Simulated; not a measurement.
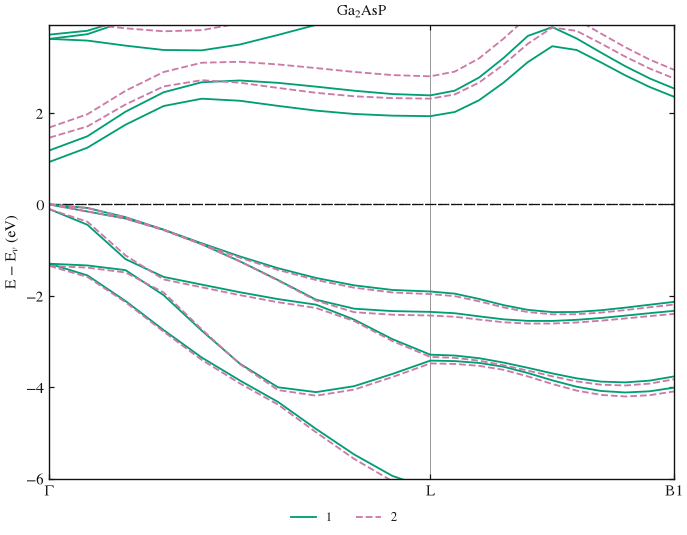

Band structures of Ga₂AsP, space group R3m, 4 atoms in the primitive cell (a = 3.930 Å, c = 19.252 Å (hexagonal axes)), by two methods on the same cell. Each is counted from its own valence-band top.

**Which curve is which? The methods: PBEsol, r2SCAN.**

1 is PBEsol; 2 is r2SCAN. PBEsol gives a gap of 0.93 eV along the path and r2SCAN gives a gap of 1.46 eV along the path.

Settings. PBEsol: all-electron LAPW, no spin polarisation, no spin-orbit coupling, 8×8×8 k mesh, Fermi-Dirac smearing of 0.05 eV. r2SCAN: all-electron LAPW, no spin polarisation, no spin-orbit coupling, 8×8×8 k mesh, Fermi-Dirac smearing of 0.05 eV.

In reduced coordinates of the cell that was run, L is (0.5, 0, 0) and B1 is (0.5, 0.188, −0.188). Spin-orbit coupling is left out, which matters for As. LDA, GGA and most meta-GGA functionals understate gaps. The cell comes from a database of computed structures, and whether it is the stable form of this composition wasn't checked.

Wall-clock times with 4 atoms in the input: PBEsol band structure, 68 s; r2SCAN band structure, 72 s. They ran on 2 threads of Arm Neoverse V2. Each time covers all that its run computed. The hosts were shared, so the times are rough. The program was a development build.
